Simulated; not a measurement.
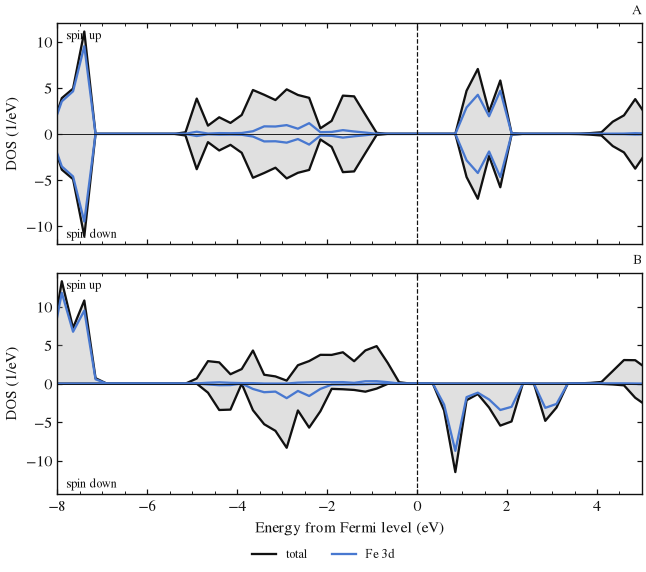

Spin-resolved densities of states of RbFeS₂, space group C2/c, 8 atoms in the cell, a database entry, rescaled, in two magnetic states on the same cell (spin down negative; each from its own Fermi level). Level of theory: DFT with r2SCAN, PAW plane waves, Ueff = 3.95 eV on Fe d, spin-polarised, 3×3×4 k mesh, Fermi-Dirac smearing of 0.1 eV.

Q: Which panel is which state: ferromagnetic and antiferromagnetic?

A: A is antiferromagnetic (net moment 0.0 μB, local moments 8.2 μB in all, gap 1.86 eV); B is ferromagnetic (net moment 10.0 μB, local moments 10.0 μB in all, gap 0.95 eV). Unequal spin channels mark a net moment; equal ones mean that moments cancel or are absent.

Q: Which of these states is lowest in energy?

A: The antiferromagnetic one; the ferromagnetic state lies 122 meV an atom higher. Other orders weren't compared here.

Of two timed runs behind this (inputs of 8 atoms), the shorter needed 85 s of wall time and the longer 2.9 min, on one thread (processor not recorded). The program was a development build.
